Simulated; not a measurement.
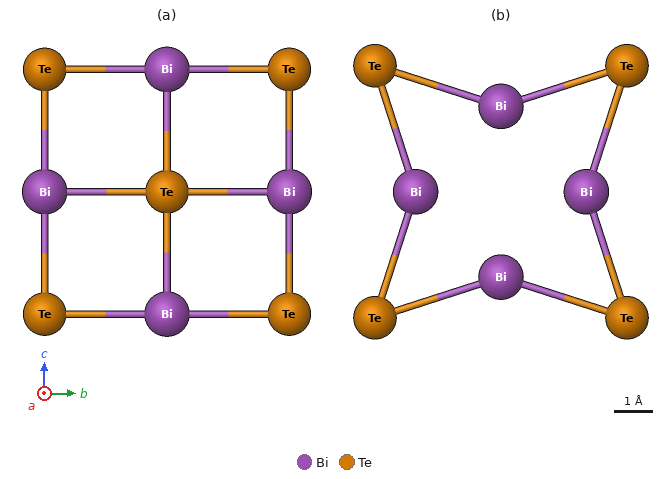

Left: perfect BiTe. Right: the same region with one point defect, after relaxing the atoms in a supercell of 32 sites. The picture is a ball-and-stick view of the atoms within 4.6 Å of one point, in a slice 3.4 Å thick across the line of sight, seen along the a axis.

Computed with an electronic-structure code, DFT PBE, scalar-relativistic, plane waves, PAW. Settings: plane-wave cutoff 420 eV; k-point mesh 3 × 3 × 3; occupations gaussian; smearing width 0.1 eV; no spin polarisation. The cell is small and the k-mesh coarse, so the numbers are rough. The axes drawn are those of the host's conventional cell.

Which defect is it?

Answer. A tellurium atom is taken out (a vacancy).

The charge state of the cell is 0.

How does the lattice respond?

Answer. Around the empty Te site the host had 6 Bi at 3.25 Å; after relaxation the nearest atoms are 6 Bi at 2.27 Å. Of the host's atoms, a bismuth atom moves furthest from its site, by 0.98 Å. Relaxing the atoms from the host's sites lowers the energy by 3.03 eV. At a tolerance of 0.02 Å the relaxed supercell has space group Im-3m.

Wall time of the runs, where recorded: PBE single point (32 atoms), 37 s; PBE relaxation (31 atoms), 6.3 min. They ran on 4 threads of Arm Neoverse V2. Each time covers all that its run computed. The machines were shared with other jobs. The program was a development build.
